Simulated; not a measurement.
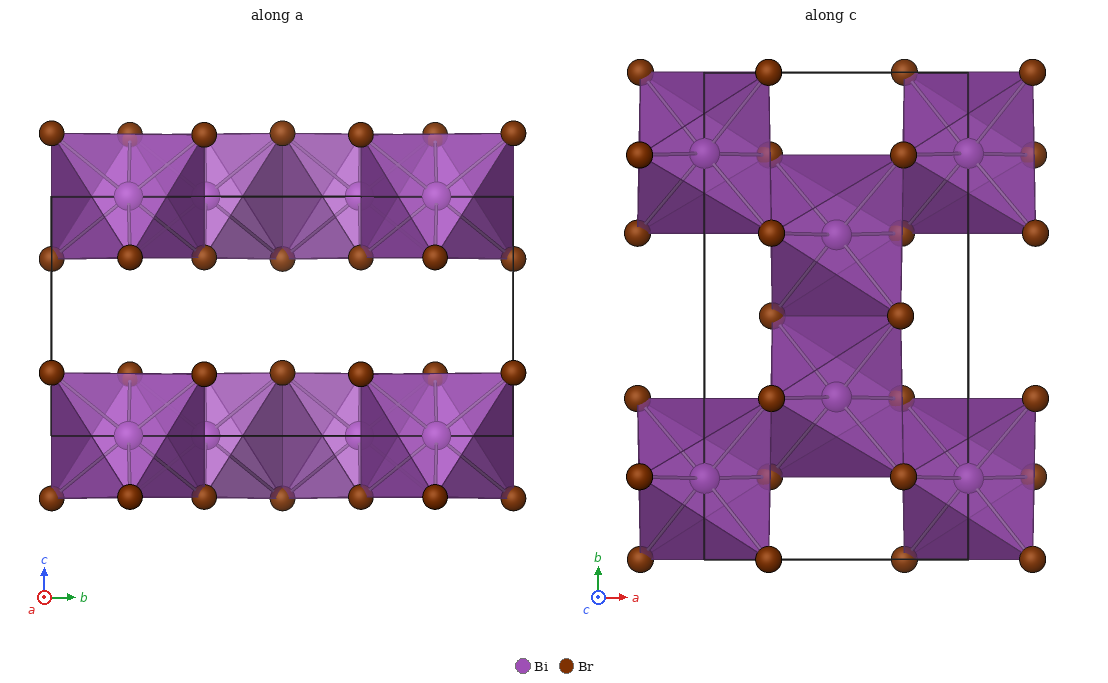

Polyhedral drawing of the structure, looking along the a axis and along the c axis. Lines trace the edges of the conventional unit cell. Some atoms of the next cells are drawn as well.

BiBr3, space group C2/m (No. 12), a = 7.13 Å, b = 12.35 Å, c = 6.83 Å, α = 90.00°, β = 110.21°, γ = 90.00°.

Results below were computed with DFT, r2SCAN+rVV10, plane waves, PAW; the settings were a kinetic-energy cutoff of 500 eV, k-points about 0.26 Å⁻¹ apart, Fermi-Dirac smearing of 0.03 eV, no spin polarisation.

What is the band gap, if any?

An insulator at this level, with a gap of 3.03 eV, direct.

Origin of the cell: a structure listed in the Materials Project. Atoms and cell were optimised with the program, DFT, r2SCAN+rVV10, plane waves, PAW.

The r2SCAN+rVV10 relaxation behind this (8 atoms in its input) took 1.8 min (wall time) on 4 threads of Arm Neoverse V1, with a peak memory of 1.7 GiB. The host was shared, and the program was a development build.
